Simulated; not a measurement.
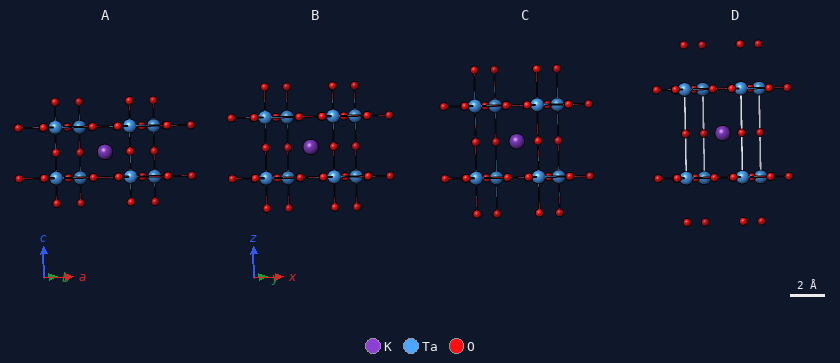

A scan of a crystal of KTaO3 (Pm-3m) along one coordinate. x, y and z are the Cartesian axes of the input. Style: ball-and-stick. Shown: the cell of the calculation, along the b axis, with a slight tilt.

The calculation used an electronic-structure code, DFT PBEsol, scalar-relativistic, plane waves, PAW. Set-up: plane-wave cutoff 420 eV; k-point mesh 8 × 8 × 8; occupations gaussian; smearing width 0.05 eV; no spin polarisation. Energies (free energies at the smearing named) are counted from the cell as listed in its source, which wasn't relaxed.

### Which coordinate changes from frame to frame?

The ratio of the cell's length along z to its lengths across, counted as 1 for the reference, is changed at fixed volume (a tetragonal or Bain path), with the atoms kept at their fractional coordinates. In the frames the relative ratio is 0.65 (A), 0.85 (B), 1.10 (C), 1.50 (D). Their energies are 3114 meV/atom, 311 meV/atom, 83 meV/atom, 1377 meV/atom.

Timing: 12 of the runs behind this (PBEsol single point; inputs of 5 atoms) took 3.8 to 8.5 s of wall time each (median 7.3 s), on one thread (processor not recorded). The program was a development build.
